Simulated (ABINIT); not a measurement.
## Phonon calculation of AgB₂ (part 2 of 2)

The same run, continued: AgB₂ (3 atoms in the cell); Kohn-Sham DFT of a periodic cell, PBEsol, spin-orbit coupling, JTH PAW PBE v2.0, no spin polarisation (ABINIT 10.8.3); cutoff 353.75 eV, 2×2×2 k-mesh, fermi-dirac of 0.05 eV. The structure derives from an entry of the Crystallography Open Database. Some settings of this run were made unusual or wrong on purpose.

Geometry of the input (Å; fractional positions):
```
3.0000  0.0000  0.0000
-1.5000  2.5981  0.0000
0.0000  0.0000  3.2400
Ag 0.0000  0.0000  0.0000
B  0.6667  0.3333  0.5000
B  0.3333  0.6667  0.5000
```

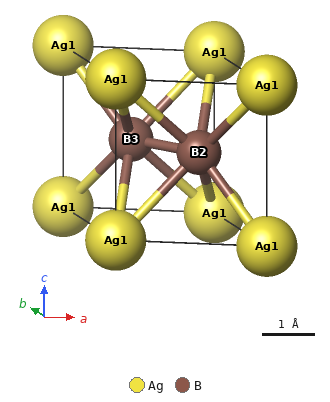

**Figure 1.** The structure as given in the input (ball-and-stick view of the cell of the calculation, seen slightly off an axis; atoms are numbered from 1 in the order of the input).

What the program printed, continued
```
--- !EnergyTerms
iteration_state     : {dtset: 1, }
comment             : Components of total free energy in Hartree
kinetic             :  1.38973642953685E+01
hartree             :  5.91958680942037E+00
xc                  : -1.45702098670629E+01
Ewald energy        : -4.48795040908713E+01
psp_core            :  4.87094927769958E+00
local_psp           : -1.49354601010037E+01
PAW spherical_terms :  5.88485957242647E+00
internal            : -4.38124141040229E+01
'-kT*entropy'       : -1.04037203796105E-03
total_energy        : -4.38134544760609E+01
total_energy_eV     : -1.19222483251880E+03
...

--- !EnergyTermsDC
iteration_state     : {dtset: 1, }
comment             : '"Double-counting" decomposition of free energy'
band_energy         :  1.41223715449633E+00
Ewald energy        : -4.48795040908713E+01
psp_core            :  4.87094927769958E+00
xc_dc               : -1.35494160552649E+01
PAW spherical_terms :  8.33331964235641E+00
internal            : -4.38124140715839E+01
'-kT*entropy'       : -1.04037203796105E-03
total_energy_dc     : -4.38134544436219E+01
total_energy_dc_eV  : -1.19222483163609E+03
...

--- !EnergyTermsWithPAWCore
iteration_state     : {dtset: 1, }
comment             : 'Components of total free energy, including PAW core contributions'
Total energy        : -5.36296458993112E+03
Total energy DC     : -5.36296458989868E+03
Total energy (eV)   : -1.45933700880135E+05
Total energy DC (eV): -1.45933700879252E+05
...

 Cartesian components of stress tensor (hartree/bohr^3)
  sigma(1 1)= -1.65645742E-03  sigma(3 2)=  0.00000000E+00
  sigma(2 2)= -1.65645742E-03  sigma(3 1)=  0.00000000E+00
  sigma(3 3)= -2.03906158E-03  sigma(2 1)=  0.00000000E+00

-Cartesian components of stress tensor (GPa)         [Pressure=  5.2487E+01 GPa]
- sigma(1 1)= -4.87346599E+01  sigma(3 2)=  0.00000000E+00
- sigma(2 2)= -4.87346599E+01  sigma(3 1)=  0.00000000E+00
- sigma(3 3)= -5.99912630E+01  sigma(2 1)=  0.00000000E+00

================================================================================
== DATASET  2 ==================================================================

--- !DatasetInfo
iteration_state: {dtset: 2, }
dimensions: {natom: 3, nkpt: 8, mband: 30, nsppol: 1, nspinor: 2, nspden: 1, mpw: 387, }
cutoff_energies: {ecut:  13.0, pawecutdg:  26.0, }
electrons: {nelect:   1.70000000E+01, charge:   0.00000000E+00, occopt:   3.00000000E+00, tsmear:   1.83746611E-03, }
meta: {optdriver: 1, rfphon: 1, }
...

 mkfilename : getwfk/=0, take file _WFK from output of DATASET   1.

 Real(R)+Recip(G) space primitive vectors, cartesian coordinates (Bohr,Bohr^-1):
 R(1)=  5.6691784  0.0000000  0.0000000  G(1)=  0.1763924  0.1018402  0.0000000
 R(2)= -2.8345892  4.9096525  0.0000000  G(2)=  0.0000000  0.2036804  0.0000000
 R(3)=  0.0000000  0.0000000  6.1227126  G(3)=  0.0000000  0.0000000  0.1633263
 Unit cell volume ucvol=  1.7041772E+02 bohr^3
 Angles (23,13,12)=  9.00000000E+01  9.00000000E+01  1.20000000E+02 degrees
 setup1 : take into account q-point for computing boxcut.

 Coarse grid specifications (used for wave-functions):

 getcut: wavevector=  0.0000  0.0000  0.0000  ngfft=  20  20  20
         ecut(hartree)=     13.000   => boxcut(ratio)=   2.01256

 Fine grid specifications (used for densities):

 getcut: wavevector=  0.0000  0.0000  0.0000  ngfft=  30  30  30
         ecut(hartree)=     26.000   => boxcut(ratio)=   2.13464
--------------------------------------------------------------------------------

 ==>  initialize data related to q vector <==

 The list of irreducible perturbations for this q vector is:
    1)    idir= 1    ipert=   1
    2)    idir= 3    ipert=   1
    3)    idir= 1    ipert=   2
    4)    idir= 3    ipert=   2

================================================================================

 The perturbation idir=   2  ipert=   1 is
 symmetric of a previously calculated perturbation.
 So, its SCF calculation is not needed.

 The perturbation idir=   2  ipert=   2 is
 symmetric of a previously calculated perturbation.
 So, its SCF calculation is not needed.

 The perturbation idir=   1  ipert=   3 is
 symmetric of a previously calculated perturbation.
 So, its SCF calculation is not needed.

 The perturbation idir=   2  ipert=   3 is
 symmetric of a previously calculated perturbation.
 So, its SCF calculation is not needed.

 The perturbation idir=   3  ipert=   3 is
 symmetric of a previously calculated perturbation.
 So, its SCF calculation is not needed.

--------------------------------------------------------------------------------
 Perturbation wavevector (in red.coord.)   0.000000  0.000000  0.000000
 Perturbation : displacement of atom   1   along direction   1
 Found     2 symmetries that leave the perturbation invariant.
 symkpt : the number of k-points, thanks to the symmetries,
 is reduced to     6 .

--------------------------------------------------------------------------------

--------------------------------------------------------------------------------

 dfpt_looppert : total number of electrons, from k and k+q
  fully or partially occupied states are    1.700000E+01 and    1.700000E+01.
 Initialisation of the first-order wave-functions :
  ireadwf=   0

--- !BeginCycle
iteration_state: {dtset: 2, }
solver: {iscf: 7, nstep: 60, nline: 4, wfoptalg: 10, }
tolerances: {tolvrs: 1.00E-09, }
...

     iter   2DEtotal(Ha)        deltaE(Ha) residm    vres2
-ETOT  1   177.98179319144     -6.912E+02 9.704E-01 4.769E+05
 ETOT  2   16.945294141209     -1.610E+02 1.072E-01 4.192E+04
 ETOT  3  0.44926470255231     -1.650E+01 1.771E-02 5.910E+01
 ETOT  4  0.42469849110066     -2.457E-02 1.947E-05 2.649E+00
 ETOT  5  0.42381230750092     -8.862E-04 1.944E-06 2.317E-02
 ETOT  6  0.42379785588454     -1.445E-05 2.172E-08 1.261E-03
 ETOT  7  0.42379739495604     -4.609E-07 6.722E-11 2.191E-04
 ETOT  8  0.42379729468402     -1.003E-07 7.554E-11 5.904E-06
 ETOT  9  0.42379729236208     -2.322E-09 1.369E-12 4.907E-07
 ETOT 10  0.42379729222657     -1.354E-10 9.975E-14 2.694E-08
 ETOT 11  0.42379729221724     -9.436E-12 1.362E-15 1.660E-09
 ETOT 12  0.42379729222020      3.070E-12 1.374E-16 1.413E-10

 At SCF step   12       vres2   =  1.41E-10 < tolvrs=  1.00E-09 =>converged.
================================================================================

 ----iterations are completed or convergence reached----

 Mean square residual over all n,k,spin=   20.667E-18; max=  13.739E-17

 2DEtotal=    0.4237972922E+00 Ha. Also 2DEtotal=    0.115321118086E+02 eV
    (2DErelax=   -8.6877666405E+02 Ha. 2DEnonrelax=    8.6920046134E+02 Ha)
    (  non-var. 2DEtotal :    4.2378609031E-01 Ha)

--------------------------------------------------------------------------------
 Perturbation wavevector (in red.coord.)   0.000000  0.000000  0.000000
 Perturbation : displacement of atom   1   along direction   3
 Found     6 symmetries that leave the perturbation invariant.
 symkpt : the number of k-points, thanks to the symmetries,
 is reduced to     4 .

--------------------------------------------------------------------------------

--------------------------------------------------------------------------------

 dfpt_looppert : total number of electrons, from k and k+q
  fully or partially occupied states are    1.700000E+01 and    1.700000E+01.
 Initialisation of the first-order wave-functions :
  ireadwf=   0

--- !BeginCycle
iteration_state: {dtset: 2, }
solver: {iscf: 7, nstep: 60, nline: 4, wfoptalg: 10, }
tolerances: {tolvrs: 1.00E-09, }
...

     iter   2DEtotal(Ha)        deltaE(Ha) residm    vres2
-ETOT  1   462.52895211282     -5.884E+02 8.225E-01 1.464E+06
 ETOT  2   37.968585832550     -4.246E+02 8.352E-02 9.855E+04
 ETOT  3   6.3765551509854     -3.159E+01 2.076E-02 1.367E+02
 ETOT  4   6.3114287984769     -6.513E-02 2.282E-04 5.790E+00
 ETOT  5   6.3097832563284     -1.646E-03 9.237E-07 7.796E-02
 ETOT  6   6.3097481061387     -3.515E-05 4.717E-08 1.075E-03
 ETOT  7   6.3097479053466     -2.008E-07 7.364E-11 5.519E-05
 ETOT  8   6.3097479027730     -2.574E-09 1.393E-11 5.946E-06
 ETOT  9   6.3097479016527     -1.120E-09 1.668E-13 5.057E-07
 ETOT 10   6.3097479015647     -8.799E-11 4.479E-14 3.342E-08
 ETOT 11   6.3097479015593     -5.457E-12 8.857E-16 3.081E-09
 ETOT 12   6.3097479015636      4.320E-12 5.458E-17 3.158E-10

 At SCF step   12       vres2   =  3.16E-10 < tolvrs=  1.00E-09 =>converged.
================================================================================

 ----iterations are completed or convergence reached----

 Mean square residual over all n,k,spin=   10.348E-18; max=  54.582E-18

 2DEtotal=    0.6309747902E+01 Ha. Also 2DEtotal=    0.171696987264E+03 eV
    (2DErelax=   -1.0445713729E+03 Ha. 2DEnonrelax=    1.0508811208E+03 Ha)
    (  non-var. 2DEtotal :    6.3097329485E+00 Ha)

--------------------------------------------------------------------------------
 Perturbation wavevector (in red.coord.)   0.000000  0.000000  0.000000
 Perturbation : displacement of atom   2   along direction   1
 The set of symmetries contains only one element for this perturbation.
 symkpt : not enough symmetry to change the number of k points.

--------------------------------------------------------------------------------

--------------------------------------------------------------------------------

 dfpt_looppert : total number of electrons, from k and k+q
  fully or partially occupied states are    1.700000E+01 and    1.700000E+01.
 Initialisation of the first-order wave-functions :
  ireadwf=   0

--- !BeginCycle
iteration_state: {dtset: 2, }
solver: {iscf: 7, nstep: 60, nline: 4, wfoptalg: 10, }
tolerances: {tolvrs: 1.00E-09, }
...

     iter   2DEtotal(Ha)        deltaE(Ha) residm    vres2
-ETOT  1   14.320539613764     -6.008E+01 3.976E-01 3.176E+04
 ETOT  2  -1.5450614886680     -1.587E+01 6.203E-03 1.378E+03
 ETOT  3  -2.1815327061859     -6.365E-01 3.543E-04 1.077E+01
 ETOT  4  -2.1857277418115     -4.195E-03 5.706E-06 9.689E-02
 ETOT  5  -2.1857691788031     -4.144E-05 1.552E-07 1.637E-03
 ETOT  6  -2.1857697909465     -6.121E-07 6.932E-10 7.454E-05
 ETOT  7  -2.1857697926767     -1.730E-09 2.382E-11 3.832E-05
 ETOT  8  -2.1857698148116     -2.213E-08 2.179E-12 2.933E-07
 ETOT  9  -2.1857698148857     -7.405E-11 9.258E-14 4.345E-08
 ETOT 10  -2.1857698149184     -3.276E-11 4.972E-15 6.585E-10

 At SCF step   10       vres2   =  6.58E-10 < tolvrs=  1.00E-09 =>converged.
================================================================================

 ----iterations are completed or convergence reached----

 Mean square residual over all n,k,spin=   82.836E-17; max=  49.724E-16

 2DEtotal=   -0.2185769815E+01 Ha. Also 2DEtotal=   -0.594778266786E+02 eV
    (2DErelax=   -7.6581778701E+01 Ha. 2DEnonrelax=    7.4396008886E+01 Ha)
    (  non-var. 2DEtotal :   -2.1857857682E+00 Ha)

--------------------------------------------------------------------------------
 Perturbation wavevector (in red.coord.)   0.000000  0.000000  0.000000
 Perturbation : displacement of atom   2   along direction   3
 Found     3 symmetries that leave the perturbation invariant.
 symkpt : the number of k-points, thanks to the symmetries,
 is reduced to     4 .

--------------------------------------------------------------------------------

--------------------------------------------------------------------------------

 dfpt_looppert : total number of electrons, from k and k+q
  fully or partially occupied states are    1.700000E+01 and    1.700000E+01.
 Initialisation of the first-order wave-functions :
  ireadwf=   0

--- !BeginCycle
iteration_state: {dtset: 2, }
solver: {iscf: 7, nstep: 60, nline: 4, wfoptalg: 10, }
tolerances: {tolvrs: 1.00E-09, }
...

     iter   2DEtotal(Ha)        deltaE(Ha) residm    vres2
-ETOT  1   28.244787522193     -4.203E+01 3.668E-01 7.159E+04
 ETOT  2   6.2338552543141     -2.201E+01 3.719E-03 4.204E+03
 ETOT  3   4.8498232766812     -1.384E+00 6.722E-04 5.058E+00
 ETOT  4   4.8477351401614     -2.088E-03 4.024E-06 1.139E-01
 ETOT  5   4.8477064049600     -2.874E-05 3.720E-08 9.194E-03
 ETOT  6   4.8477033203454     -3.085E-06 1.176E-09 1.536E-05
 ETOT  7   4.8477033172519     -3.094E-09 5.920E-12 8.234E-07
 ETOT  8   4.8477033171539     -9.800E-11 1.996E-14 6.886E-08
 ETOT  9   4.8477033171509     -2.970E-12 7.682E-15 1.638E-08
 ETOT 10   4.8477033171408     -1.010E-11 8.279E-16 4.954E-10

 At SCF step   10       vres2   =  4.95E-10 < tolvrs=  1.00E-09 =>converged.
================================================================================

 ----iterations are completed or convergence reached----

 Mean square residual over all n,k,spin=   25.889E-17; max=  82.788E-17

 2DEtotal=    0.4847703317E+01 Ha. Also 2DEtotal=    0.131912727369E+03 eV
    (2DErelax=   -6.5422170776E+01 Ha. 2DEnonrelax=    7.0269874093E+01 Ha)
    (  non-var. 2DEtotal :    4.8477046424E+00 Ha)

================================================================================

 ---- first-order wavefunction calculations are completed ----

 ==> Compute Derivative Database <==

  Dynamical matrix, in cartesian coordinates,
   if specified in the inputs, asr has been imposed
     j1       j2             matrix element
  dir pert dir pert     real part    imaginary part

   1    1   1    1         0.0131651039         0.0000000000
   1    1   1    2        -0.0065825520        -0.0000000000
   1    1   1    3        -0.0065825520        -0.0000000000

   2    1   2    1         0.0131651040         0.0000000000
   2    1   2    2        -0.0065825520        -0.0000000000
   2    1   2    3        -0.0065825520        -0.0000000000

   3    1   3    1         0.1680745625        -0.0000000000
   3    1   3    2        -0.0840372813         0.0000000000
   3    1   3    3        -0.0840372813        -0.0000000000

   1    2   1    1        -0.0065828779         0.0000000000
   1    2   1    2        -0.0678282425        -0.0000000000
   1    2   1    3         0.0744111204        -0.0000000000

   2    2   2    1        -0.0065828779         0.0000000000
   2    2   2    2        -0.0678282425        -0.0000000000
   2    2   2    3         0.0744111204         0.0000000000

   3    2   3    1        -0.0840366639        -0.0000000000
   3    2   3    2         0.1292221667         0.0000000000
   3    2   3    3        -0.0451855029         0.0000000000

   1    3   1    1        -0.0065828779         0.0000000000
   1    3   1    2         0.0744111204         0.0000000000
   1    3   1    3        -0.0678282425        -0.0000000000

   2    3   2    1        -0.0065828779         0.0000000000
   2    3   2    2         0.0744111204        -0.0000000000
   2    3   2    3        -0.0678282425        -0.0000000000

   3    3   3    1        -0.0840366639         0.0000000000
   3    3   3    2        -0.0451855029        -0.0000000000
   3    3   3    3         0.1292221667        -0.0000000000

  Phonon wavevector (reduced coordinates) :  0.00000  0.00000  0.00000
 Phonon energies in Hartree :
  -2.686562E-03 -2.686562E-03  0.000000E+00  0.000000E+00  0.000000E+00
   6.332349E-04  6.332349E-04  2.262525E-03  2.974882E-03
 Phonon frequencies in cm-1    :
  -5.896323E+02 -5.896323E+02  0.000000E+00  0.000000E+00  0.000000E+00
   1.389790E+02  1.389790E+02  4.965669E+02  6.529112E+02

== END DATASET(S) ==============================================================
================================================================================

 -outvars: echo values of variables after computation  --------
            acell      5.6691783777E+00  5.6691783777E+00  6.1227126479E+00 Bohr
           etotal1    -4.3813454444E+01
           etotal2     4.8477033171E+00
            fcart1    -0.0000000000E+00 -0.0000000000E+00 -0.0000000000E+00
                      -0.0000000000E+00 -0.0000000000E+00 -0.0000000000E+00
                      -0.0000000000E+00 -0.0000000000E+00 -0.0000000000E+00
            fcart2     0.0000000000E+00  0.0000000000E+00  0.0000000000E+00
                       0.0000000000E+00  0.0000000000E+00  0.0000000000E+00
                       0.0000000000E+00  0.0000000000E+00  0.0000000000E+00
            rprim      1.0000000000E+00  0.0000000000E+00  0.0000000000E+00
                      -5.0000000000E-01  8.6602540380E-01  0.0000000000E+00
                       0.0000000000E+00  0.0000000000E+00  1.0000000000E+00
           strten1    -1.6564574217E-03 -1.6564574227E-03 -2.0390615831E-03
                       0.0000000000E+00  0.0000000000E+00  0.0000000000E+00
           strten2     0.0000000000E+00  0.0000000000E+00  0.0000000000E+00
                       0.0000000000E+00  0.0000000000E+00  0.0000000000E+00
           xangst      0.0000000000E+00  0.0000000000E+00  0.0000000000E+00
                       1.5000000000E+00  8.6602540380E-01  1.6200000000E+00
                       2.2822811869E-17  1.7320508076E+00  1.6200000000E+00
             xred      0.0000000000E+00  0.0000000000E+00  0.0000000000E+00
                       6.6666666667E-01  3.3333333333E-01  5.0000000000E-01
                       3.3333333333E-01  6.6666666667E-01  5.0000000000E-01
 Calculation completed.
```

What the run reported

| quantity | value |
| --- | --- |
| outcome | converged |
| space group (tolerance 0.01 Å) | P6/mmm (191) |
| electrons treated | 17 |
| free energy | −1192.2248 eV |
| Fermi energy of the self-consistent step | 8.940 eV |
| gap on the k-point mesh | none (metallic) |
| pressure | 52.49 GPa |
| largest force (length of the vector) | under 0.001 eV/Å |
| wall time | 73 s |
| peak memory | 0.18 GiB |

Diagnosis

Some settings of this run were drawn to be unusual or wrong (ngkpt set to [2, 2, 2] (from [8, 8, 6]); shiftk set to [0.0, 0.0, 0.0] (from [0.0, 0.0, 0.5])). It converged; results that depend on the unusual settings are not reference values. Points of doubt noted for this run: k mesh coarse for metal response.

Hardware: one thread of Arm Neoverse V1. The host was shared with other jobs.
